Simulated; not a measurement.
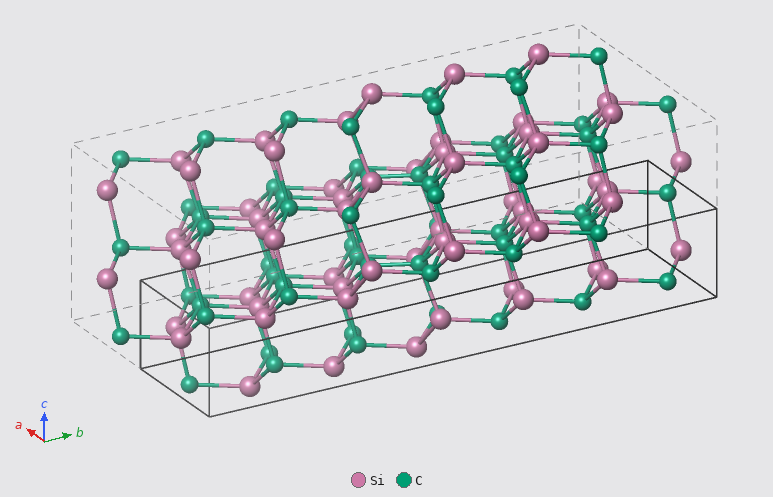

The image is a ball-and-stick drawing of a crystal, viewed from a general direction. One conventional unit cell is drawn solid; the view covers 2×1×2 cells.

The structure is one of SiC. Space group Pnnm (No. 58), lattice primitive orthorhombic. Atoms per cell: 24 (12 Si, 12 C). Si takes three kinds of site: 4g with three C and one Si in a distorted tetrahedral arrangement; 4g with four C in a tetrahedral arrangement; 4g with four C in a tetrahedral arrangement. C takes three kinds of site: 4g with four Si in a tetrahedral arrangement; 4g with four Si in a tetrahedral arrangement; 4g with three Si and one C in a distorted tetrahedral arrangement. The bonds build a three-dimensional framework.

The cell started as a structure based on an entry of the Crystallography Open Database. It was relaxed with the program, DFT PBEsol, scalar-relativistic, plane waves, PAW under a constraint or pressure on the cell, so some stress remains.

Cost: the PBEsol cell relaxation behind this (24 atoms in its input) took 6 min of wall time on 2 threads of AMD EPYC 7R43 (Zen 3), with a peak memory of 1.1 GiB. The host was shared with other jobs. The program was a development build.
